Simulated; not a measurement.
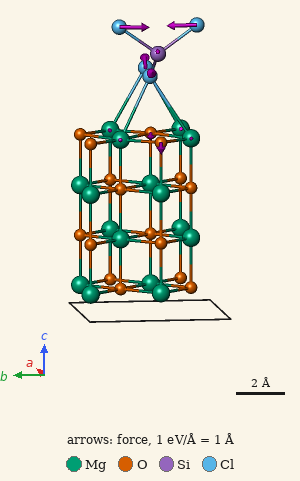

Starting geometry of a slab of composition Mg16SiCl4O16 (cut from the Fm-3m phase) with the computed forces as purple arrows. A ball-and-stick model of the cell of the calculation, outlined in the plane, without the vacuum (origin shifted), seen from a free direction.

Case: 1 SiCl4 a cell, upright, over a hollow O-O site. The slab is the (1 0 0) face of MgO with SiCl4 on it. 16 atoms are held fixed.

Computed with DFT PBE+D3(BJ), scalar-relativistic, plane waves, PAW. (plane-wave cutoff 420 eV; k-point mesh 3 × 3 × 1; occupations gaussian; smearing width 0.05 eV; no spin polarisation; dipole correction; atoms relaxed in a fixed cell; force threshold 0.04 eV/Å; at most 100 steps)

### What follows when this structure is relaxed?

It isn't relaxed: the largest force vector, on a Cl atom, is 1.33 eV/Å. The final displacements follow the starting forces only in part (cosine between the two patterns 0.34). The largest move is that of a Cl atom, 1.94 Å at 76° to the normal (+c side). By element the largest moves are Cl 1.94 Å, Si 0.82 Å, O 0.01 Å, Mg 0.01 Å. The lattice vectors keep their values. Near-neighbour distances that change, for instance: Cl–Mg 3.125 → 4.647 Å, Cl–Cl 2.649 → 3.857 Å, Cl–Cl 2.649 → 3.680 Å, Cl–Mg 3.004 → 3.481 Å. Over 18 accepted moves (20 points after the start) the energy falls by 1.123 eV per cell of the calculation. Largest force component: 1.3 eV/Å at the start, 0.03 eV/Å at the end. The line search rejected the trial step at point 9 of the run, counted from 0. 1 step only repeated the SCF at the same geometry. The forces were under the threshold at step 7, but the run went on from there.

Limits of the set-up: the periodic images lie only 6.0 Å apart, so the values are limited by the cell's size.

A run of the PBE+D3(BJ) relaxation behind this (37 atoms in its input) took 5.5 min of wall time on 4 threads of Intel Xeon 6975P-C (Granite Rapids), with a peak memory of 3.4 GiB. Launch command: `dft run input.yaml --threads 4 --pin off --max-ram 10240MiB --backend cpu --events-out ev --progress --plain --runs-dir out`. The host was shared, so the time is rough. The program was a development build.
